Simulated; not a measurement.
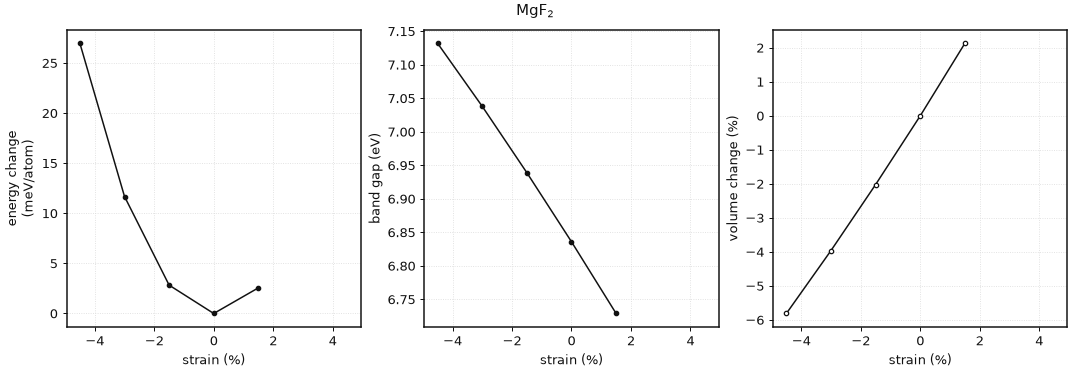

The plot gives the computed energy change, band gap and volume change against strain for MgF₂, space group P4_2/mnm (No. 136).

Cell as given: a = 4.698 Å, b = 4.698 Å, c = 3.093 Å, α = 90.00°, β = 90.00°, γ = 90.00°; 6 atoms.

How it was computed, with an electronic-structure code: energy, stress and cell of a relaxed crystal along a series of strains, atoms and what the cell freedom names relaxed within the symmetry; plane waves with PAW datasets, Γ-centred k mesh; energies extrapolated to zero smearing. Level: PBE, no spin polarisation.

- wave cutoff: 420 eV
- k mesh: 6×6×8
- occupations: Gaussian
- smearing width: 0.02 eV
- strain kind: biaxial in the ab plane
- cell freedom: length and tilt of c free

The points at strain 3.0 % and 4.5 % are left out of the plot. What values does the calculation give there?

```tsv
strain (%)	energy change (meV/atom)	band gap (eV)	volume change (%)
3.0	9.90	6.624	4.36
4.5	21.44	6.524	6.70
```

Wall time of the runs with 6 atoms in the input: PBE single point, 2.5 s; PBE cell relaxation (6 runs), 12 to 20 s each. They ran on one thread of Intel Xeon 6975P-C (Granite Rapids). This isn't a like-for-like benchmark. The hosts were shared, so the times are rough. The program was a development build.
